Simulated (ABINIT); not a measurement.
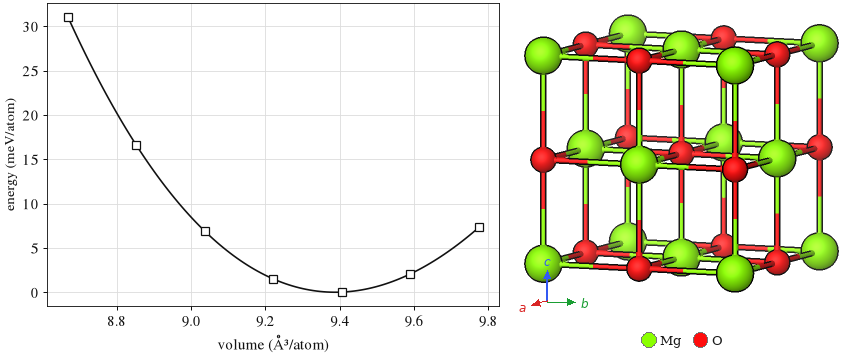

The plot gives the computed energy against volume for MgO, space group Fm-3m (No. 225). The conventional cell is drawn beside the plot.

Starting cell:
```cif
data_structure
_symmetry_space_group_name_H-M 'P 1'
_symmetry_Int_Tables_number 1
_cell_length_a 2.9656
_cell_length_b 2.9656
_cell_length_c 2.9656
_cell_angle_alpha 60.000
_cell_angle_beta 60.000
_cell_angle_gamma 60.000
_cell_volume 18.44
loop_
_atom_site_label
_atom_site_type_symbol
_atom_site_fract_x
_atom_site_fract_y
_atom_site_fract_z
_atom_site_occupancy
Mg1 Mg 0.00000 0.00000 0.00000 1
O1 O 0.50000 0.50000 0.50000 1
```

Computed with ABINIT 10.8.3: plane-wave DFT, no spin polarisation; energies at scaled volumes of the given cell, shape and fractions fixed, counted from the fit's minimum, third-order Birch-Murnaghan fit. Level: WC.

- k mesh: 11×11×11
- occupations: Fermi–Dirac
- smearing width: 0.05 eV
- potentials: JTH PAW PBE v2.0
- wave cutoff: 625.9 eV
- program settings: ecut fine grid 1224.51 eV

This calculation gives: equilibrium volume 9.39 Å³/atom and bulk modulus 158 GPa.

Now the level changes from WC to PBE. How do these quantities change?

The equilibrium volume rises from 9.39 to 9.64 Å³/atom (+2.7 %) and the bulk modulus falls from 158 to 149 GPa (−5.7 %).

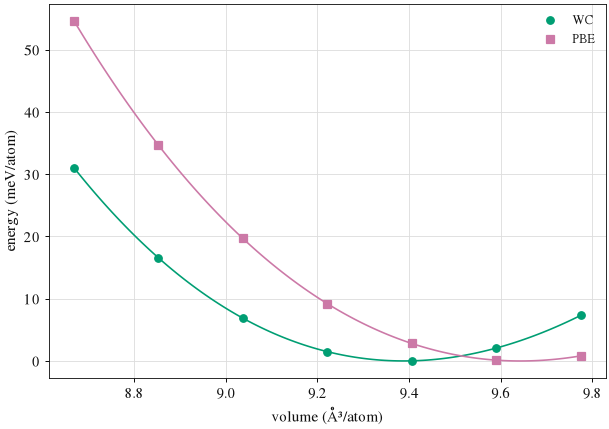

The two results together.

For both, limits of the calculation: pressures at fixed basis lie under the slope of the energies.

V0 and the bulk modulus come from third-order Birch–Murnaghan fits.

Wall-clock times with 2 atoms in the input: PBE equation of state, 66 s on one thread of Intel Xeon Platinum 8488C (Sapphire Rapids); WC equation of state, 85 s on one thread of Arm Neoverse V1. Launch command: `abinit run.abi > log 2>&1`. The times give a sense of scale, and aren't a controlled comparison. The hosts were shared with other jobs, which can slow a run.
